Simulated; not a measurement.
Run report: BaWO4, band-structure calculation (part 2 of 2)

The same run, continued: BaWO4 (I4₁/a, 12 atoms in the cell); DFT, dielectric-dependent PBE0 (fraction 1/eps_inf of PBE), plane waves, PAW, no spin polarisation; cutoff 420 eV, 4×4×4 k-mesh, fixed occupations. The structure derives from a Materials Project entry. The geometry comes from this level: r2SCAN.

Geometry of the input (Å; fractional positions):
```
-2.8218  2.8218  6.3425
2.8218  -2.8218  6.3425
2.8218  2.8218  -6.3425
Ba 0.2500  0.7500  0.5000
Ba 0.5000  0.5000  0.0000
W  0.7500  0.2500  0.5000
W  0.0000  0.0000  0.0000
O  0.1518  0.0464  0.3554
O  0.6911  0.7964  0.6446
O  0.0589  0.4536  0.8554
O  0.5464  0.4018  0.6054
O  0.2036  0.8482  0.8946
O  0.9536  0.3089  0.1054
O  0.7964  0.9411  0.3946
O  0.5982  0.2036  0.1446
```

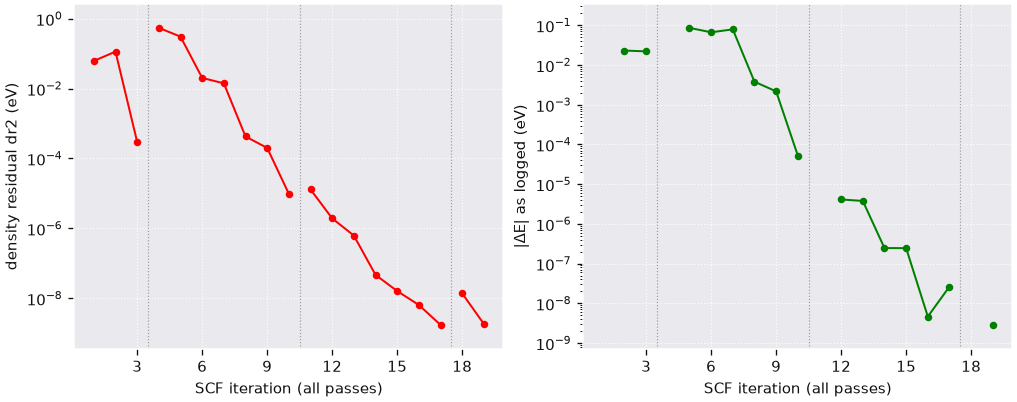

Convergence of the self-consistent field: density residual dr2 and size of the energy change against the SCF iteration. The run starts with a semilocal functional; after that each stretch between dotted lines is one SCF of the hybrid functional between two exact rebuilds of the exchange operator by the outer loop. Early passes are stopped at a loose threshold. The passes take 3, 7, 7 and 2 iterations.

```
hybrid outer 3: dexx = +3.307e-9 eV, tail = 3.88e-9 eV, Δε = 5.12e-5 eV (about 1.32e-5 eV left of the loop's levels), ΔF = 8.18e-5 eV/Å (tail 4.77e-4)
the search or the solves at the SCF's close seem to have found levels that the self-consistency loop had missed (the run counts 1). By its estimate they hold under 1e-12 electrons; where the run keeps them, the occupations were computed again with them
NSCF: frozen V_eff on 10 k-points
hybrid SCF converged: 3 outer / 16 inner (+3 warm-up), last move |dexx| = 3.31e-9 eV, tail = 3.88e-9 eV
Stability not checked: this state was not tested for a lower state beside it, because the functional holds exact exchange (a hybrid, or Hartree-Fock), whose exchange loop this test does not read (fock_operator; see scf.lower_state_search)
Free energy (F): -37224.067351 eV
Frozen-core exchange: fock
Harris-Foulkes:  -37224.067351 eV  (|F-HF|=7.57e-10)
Internal energy: -37224.067351 eV  (E = F + TS)
E sigma→0 (E₀):  -37224.067351 eV
Fermi energy:    4.167732 eV
--- Per-component energies (eV) ---
  E_band       = -987.857090
  E_kinetic    = 2635.567243
  E_local      = -6693.608658  (includes V_loc(G=0)·N_el)
  E_nonlocal   = 487.270779
  E_hartree    = 2471.810661
  E_xc         = -1068.007463
  E_vxc        = -1098.954836  (∫ρ·V_xc dr)
  E_exx        = -366.212196  (= α·E_x^exact, valence–valence)
  E_paw        = -28865.540744  (= ΣΔE_a)
  E_vpaw       = -529.348220  (= ΣTr[D̂ρ^β])
  E_aug_tail   = 0.019293  (compensation charges beyond the density's cutoff)
  E_ewald      = -5817.905845
  E_core_change = -7.460423  (= ΣΔE_core)
  E_smearing   = -0.000000  (= −TS)
  E_closure    = 0.000002  (closes the sum)
  Σ components = -37224.067351   (vs F -37224.067351, Δ=7.28e-12)
--- Forces (eV/Å), atoms counted from 1 ---
  atom   1  Ba     0.00000000     0.00000000     0.00000000
  atom   2  Ba     0.00000000     0.00000000     0.00000000
  atom   3  W      0.00000000     0.00000000     0.00000000
  atom   4  W      0.00000000     0.00000000     0.00000000
  atom   5  O     -0.21654883    -0.40224873     0.32858919
  atom   6  O      0.21654883     0.40224873     0.32858919
  atom   7  O     -0.21654883    -0.40224873    -0.32858919
  atom   8  O     -0.40224873     0.21654883     0.32858919
  atom   9  O      0.40224873    -0.21654883    -0.32858919
  atom  10  O     -0.40224873     0.21654883    -0.32858919
  atom  11  O      0.40224873    -0.21654883     0.32858919
  atom  12  O      0.21654883     0.40224873    -0.32858919
  max |Σ_I F_I| component: 5.55e-17 eV/Å
--- Stress (GPa, compression-positive) ---
       -1.712409       0.000000       0.000000
       -0.000000      -1.712409       0.000000
        0.000000       0.000000      -1.770177
  P = ⅓ Tr σ = -1.7317 GPa (-17.317 kbar)
--- Band table (eV; the first three rows and the last of 14) ---
  k-point 0: bands = ["-72.8573", "-72.8571", "-35.7211", "-35.7211", "-35.7190", "-35.7190", "-35.6991", "-35.6891", "-21.5485", "-21.4425", "-14.1992", "-13.8325", "-13.6271", "-13.4486", "-13.4486", "-13.4153", "-13.3151", "-13.3151", "-5.6756", "-5.6517", "-5.6517", "-5.4071", "-5.3995", "-5.3995", "0.2486", "0.3603", "0.3603", "0.4708", "0.4956", "0.9151", "1.0211", "1.0977", "1.0977", "1.1268", "1.3617", "1.3792", "2.7298", "2.8499", "2.8499", "3.1981", "3.2532", "3.2532", "3.3084", "3.6811", "3.6811", "3.9025", "4.1677", "4.1677", "11.7333", "11.9466", "12.1779", "12.3431", "12.4440", "13.1859", "13.1859"]
  k-point 1: bands = ["-72.8573", "-72.8572", "-35.7210", "-35.7209", "-35.7196", "-35.7194", "-35.6974", "-35.6903", "-21.5293", "-21.4563", "-14.2126", "-13.8974", "-13.5712", "-13.4551", "-13.4524", "-13.3736", "-13.3543", "-13.3023", "-5.6699", "-5.6339", "-5.6169", "-5.4523", "-5.4011", "-5.4003", "0.1797", "0.2366", "0.4680", "0.5877", "0.6667", "0.8290", "0.8830", "1.0529", "1.0827", "1.2477", "1.3524", "1.6872", "2.5229", "2.6991", "2.7823", "3.1456", "3.3570", "3.3768", "3.4254", "3.7574", "3.7835", "3.7864", "3.8409", "4.0667", "11.8866", "12.0836", "12.0890", "12.4360", "13.0469", "13.1536", "13.5441"]
  k-point 2: bands = ["-72.8572", "-72.8572", "-35.7206", "-35.7206", "-35.7202", "-35.7202", "-35.6936", "-35.6936", "-21.4914", "-21.4914", "-14.0548", "-14.0548", "-13.4784", "-13.4784", "-13.4076", "-13.4076", "-13.3769", "-13.3769", "-5.6391", "-5.6391", "-5.5591", "-5.5591", "-5.4213", "-5.4213", "0.3891", "0.3891", "0.4920", "0.4920", "0.7534", "0.7534", "0.9545", "0.9545", "1.1110", "1.1110", "1.6131", "1.6131", "2.6270", "2.6270", "2.8492", "2.8492", "3.4360", "3.4360", "3.5422", "3.5422", "3.8143", "3.8143", "3.8936", "3.8936", "11.8568", "11.8568", "12.3381", "12.3381", "13.1923", "13.1923", "13.4696"]
  k-point 13: bands = ["-72.8572", "-72.8572", "-35.7227", "-35.7227", "-35.7175", "-35.7175", "-35.6941", "-35.6941", "-21.4950", "-21.4950", "-14.1193", "-14.1193", "-13.4668", "-13.4668", "-13.4116", "-13.4116", "-13.2951", "-13.2951", "-5.6275", "-5.6275", "-5.5270", "-5.5270", "-5.4401", "-5.4401", "0.2597", "0.2597", "0.4824", "0.4824", "0.6354", "0.6354", "0.9078", "0.9078", "0.9528", "0.9528", "1.8637", "1.8637", "2.4558", "2.4558", "2.6950", "2.6950", "3.4793", "3.4793", "3.8386", "3.8386", "3.8934", "3.8934", "4.0543", "4.0543", "11.6805", "11.6805", "12.0151", "12.0151", "13.1015", "13.1015", "14.1069"]
```

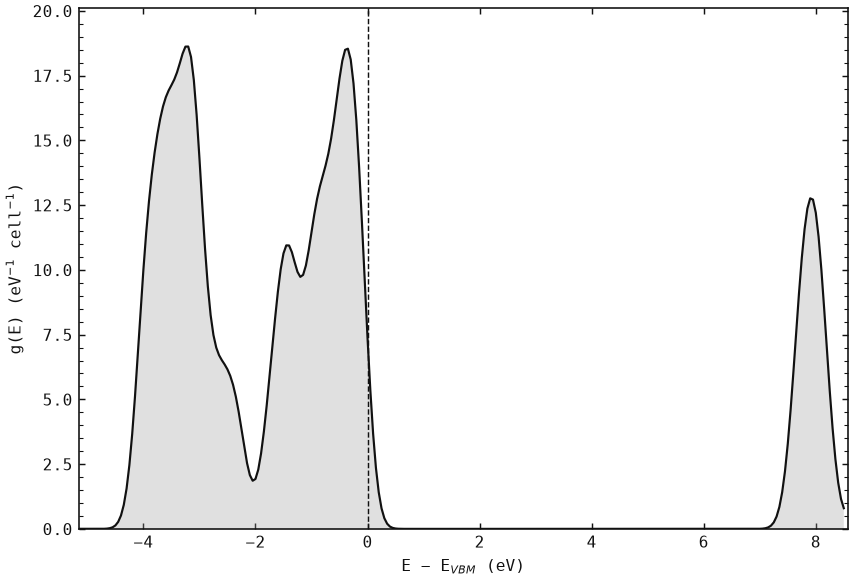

Density of states (the curve is built from the levels of the k mesh with Gaussians 0.4 eV wide, which also blur the band edges), with energies from the valence-band top. There is a gap of 7.51 eV on the k-point mesh. Small ripples come from the finite k-point mesh.

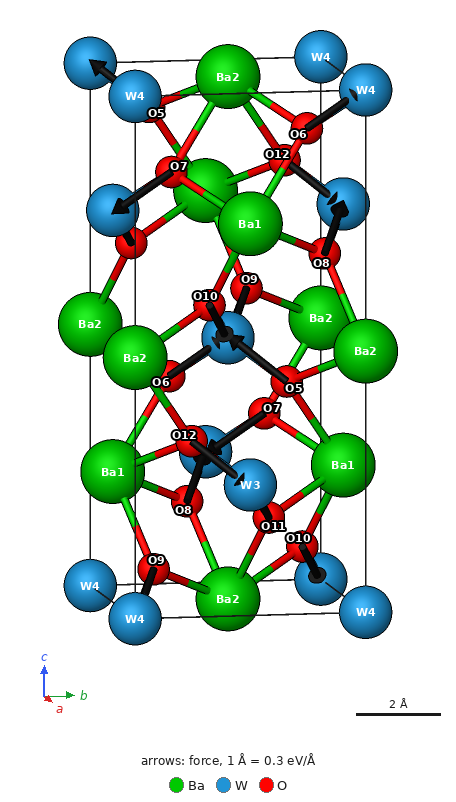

Forces on the atoms as black arrows (ball-and-stick view of the cell 2 times as large as that of the calculation, set on its symmetry axes, seen slightly off an axis; atoms are numbered from 1 in the order of the input). The largest act on all 8 O atoms (0.56 eV/Å). The geometry is not a stationary point of this energy.

Time and hardware: the run behind this (12 atoms in its input) took 4.3 min of wall time on 4 threads of AMD EPYC 9R45 (Zen 5), with a peak memory of 5 GiB. Launch command: `dft run input.yaml --threads 4 --pin off --max-ram 7372MiB --backend cpu --events-out ev --progress --plain --runs-dir out`. The host was shared, and the program was a development build.
